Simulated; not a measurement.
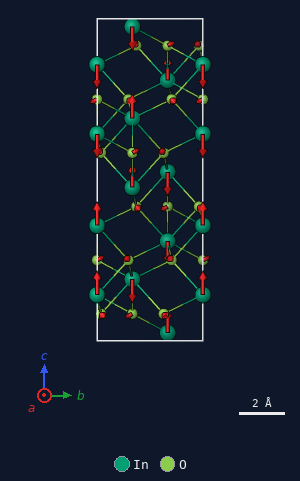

Energy scan for a crystal of In2O3 (R-3c), in which a normal mode at the zone centre is frozen in with the cell fixed, the amplitude being the largest displacement of an atom. The picture shows the reference cell. The red arrows give the direction of positive displacement. Style: ball-and-stick. Shown: the conventional cell (3 times the calculation's cell), repeated 1 × 1 × 1 with one cell outlined, along the a axis. Lengths and directions refer to the drawn axes.

All numbers below come from DFT LDA, scalar-relativistic, plane waves, PAW. Settings: plane-wave cutoff 420 eV; k-point mesh 6 × 6 × 6; occupations gaussian; smearing width 0.05 eV; no spin polarisation. Energies (free energies at the smearing named) are counted from the relaxed crystal.

```
In O
1.0
     2.73089    1.57668    4.79072
    -2.73089    1.57668    4.79072
     0.00000   -3.15336    4.79072
In O
4 6
Direct
  0.35768 0.35768 0.35768
  0.14232 0.14232 0.14232
  0.64232 0.64232 0.64232
  0.85768 0.85768 0.85768
  0.54553 0.95447 0.25000
  0.25000 0.54553 0.95447
  0.95447 0.25000 0.54553
  0.45447 0.04553 0.75000
  0.75000 0.45447 0.04553
  0.04553 0.75000 0.45447
```

> What energies does the calculation give (the amplitude: −0.200, −0.150, −0.100, −0.050, 0.000, 0.025, 0.050, 0.075, 0.100, 0.125, 0.150, 0.175, 0.200 Å)?

```
largest displacement (Å)  energy change (meV/cell)
                  −0.200                       563
                  −0.150                       316
                  −0.100                       140
                  −0.050                        35
                   0.000                         0
                   0.025                         9
                   0.050                        35
                   0.075                        79
                   0.100                       140
                   0.125                       219
                   0.150                       316
                   0.175                       431
                   0.200                       563
```

Points that are alike by symmetry were computed once.

The harmonic wavenumber of the mode is 127 cm⁻¹, a stable vibration. Of the computed points the lowest is at the amplitude 0.00 Å, 0 meV/cell. At the ends of the scan the energy is 563 meV/cell (−0.20 Å) and 563 meV/cell (0.20 Å). The well is symmetric. At the highest point the shortest interatomic distance is 2.08 Å, against 2.11 Å in the reference. The distortion takes the space group from R-3c to R-3.

The computed profile (hollow markers are points alike by symmetry):

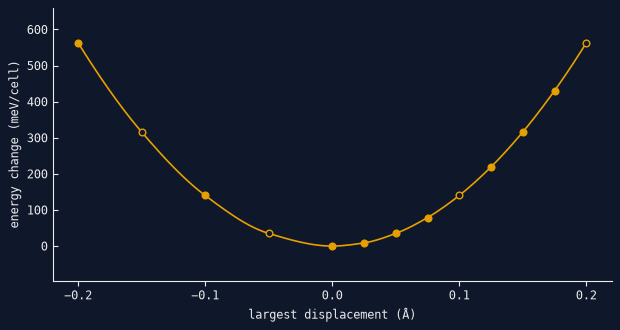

Wall-clock times, where recorded: LDA single point (8 runs, 10 atoms), 6.7 to 27 s each; LDA phonon run, 6.9 min. They ran on 2 threads of Arm Neoverse V2 or Intel Xeon at 2.5 GHz (Skylake/Cascade Lake). Launch command: `dft run input.yaml --threads 2 --pin off --max-ram 5120MiB --backend cpu --events-out ev --progress --plain --runs-dir out`. This isn't a like-for-like benchmark. The hosts were shared, and the program was a development build.
